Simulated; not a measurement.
Take the following structure.

```
Al N
1.0
    -2.02262   -2.02262    0.00000
     2.02262   -2.02262    0.00000
     0.00000    0.00000   18.13573
Al N
6 6
Cartesian
  0.0000 0.0000 4.0113
  0.0000 -2.0226 6.0339
  0.0000 0.0000 8.0566
  0.0000 -2.0226 10.0792
  0.0000 0.0000 12.1018
  0.0000 -2.0226 14.1244
  0.0000 -2.0226 4.0113
  0.0000 0.0000 6.0339
  0.0000 -2.0226 8.0566
  0.0000 0.0000 10.0792
  0.0000 -2.0226 12.1018
  0.0000 0.0000 14.1244
```

Q: Give a crystallographic description of this input.

A: The solid is AlN. The cell comprises 6 formula units: 6 Al, 6 N. Al takes three kinds of site: two a cell with five N in a square pyramidal arrangement at 2.02 Å; two a cell with six N in an octahedral arrangement at 2.02 Å; two a cell with six N in an octahedral arrangement at 2.02 Å. N takes three kinds of site: two a cell with five Al in a square pyramidal arrangement at 2.02 Å; two a cell with six Al in an octahedral arrangement at 2.02 Å; two a cell with six Al in an octahedral arrangement at 2.02 Å. The contacts within bonding distance build AlN layers parallel to (001).

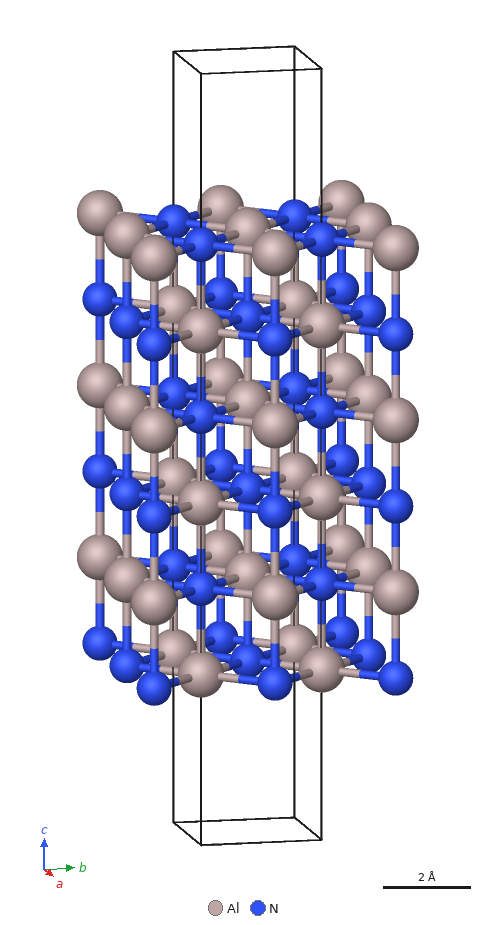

A ball-and-stick rendering, viewed slightly off an axis. The simulation cell is drawn as a box. Periodic images bonded to atoms of the box are shown as well.

The structure comes from a structure listed in the Materials Project. The crystal was then opened or pressed together across a cut. It was run through an electronic-structure code as a DFT input.

At this level of theory the cell isn't at rest (stretched, at -4 GPa and forces up to 0.9 eV/Å), so its distances can differ from those at equilibrium, the more so the softer the solid.

The PBEsol single point behind this (12 atoms in its input) took 6.2 s (wall time) on 2 threads of Arm Neoverse V2, with a peak memory of 0.43 GiB. Launch command: `dft run input.yaml --threads 2 --pin off --max-ram 5120MiB --backend cpu --events-out ev --progress --plain --runs-dir out`. The host was shared, and the program was a development build.
